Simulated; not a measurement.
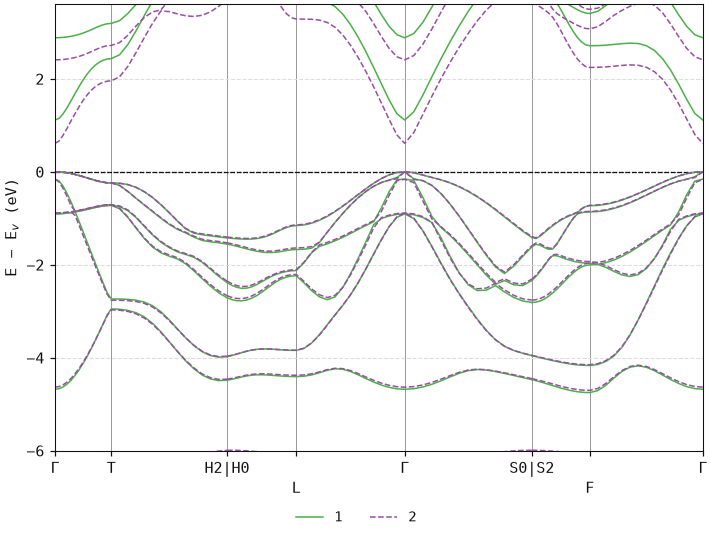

Band structures of ZnCdSe₂, space group R3m, 4 atoms in the cell, by two methods on the same cell. Each is counted from its own valence-band top.

Which curve is which? The methods: r2SCAN, PBE.

1 is r2SCAN; 2 is PBE. r2SCAN gives a gap of 1.11 eV along the path and PBE gives a gap of 0.61 eV along the path.

Settings. r2SCAN: DFT r2SCAN, scalar-relativistic, plane waves, PAW, no spin polarisation, 6×6×6 k mesh, 500 eV cutoff, Gaussian smearing of 0.02 eV. PBE: DFT PBE, scalar-relativistic, plane waves, PAW, no spin polarisation, 6×6×6 k mesh, 420 eV cutoff, Gaussian smearing of 0.02 eV.

Run times: of two timed runs behind this (inputs of 4 atoms), the shorter needed 79 s of wall time and the longer 2 min, on one thread of Intel Xeon at 2.7 GHz. The hosts were shared, and the program was a development build.
